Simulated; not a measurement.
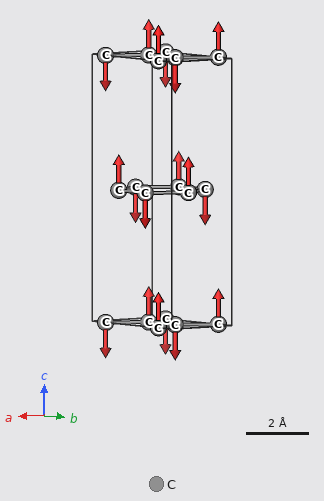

The lowest optical mode of crystalline C, space group Fmmm (No. 69), at the zone centre. The red arrows give the relative displacements of the atoms. Style: ball-and-stick. Shown: the conventional cell (4 times the calculation's cell), from a free direction. Lengths and directions refer to the drawn axes.

All numbers below come from an electronic-structure code, DFT PBE, scalar-relativistic, plane waves, PAW. Set-up: plane-wave cutoff 420 eV; k-point mesh 14 × 14 × 14; occupations fixed; no spin polarisation.

Frequencies are those without the non-analytic (LO–TO) term.

Is this crystal at a minimum with respect to the drawn distortion?

Yes: this softest mode has a real frequency, and so have all others here. That speaks for this wave vector alone: the rest of the zone isn't judged here. This is the B₃g mode at 872 cm⁻¹, the lowest optical level, Raman-active by symmetry. All motion is along c; atoms of one kind move against one another, with no net shift of their sublattice; the C–C bond lengths don't change to first order, so for these it is a bending, tilting or sliding motion.

Limits of the set-up: without a dispersion correction the spacing of layers or molecules that only dispersion holds together is unreliable.

The PBE phonon run behind this took 11 min (wall time) on one thread of Arm Neoverse V1, with a peak memory of 2.8 GiB. Launch command: `dft run input.yaml --threads 1 --pin off --max-ram 3072MiB --backend cpu --events-out ev --progress --plain --runs-dir out`. The host was shared, and the program was a development build.
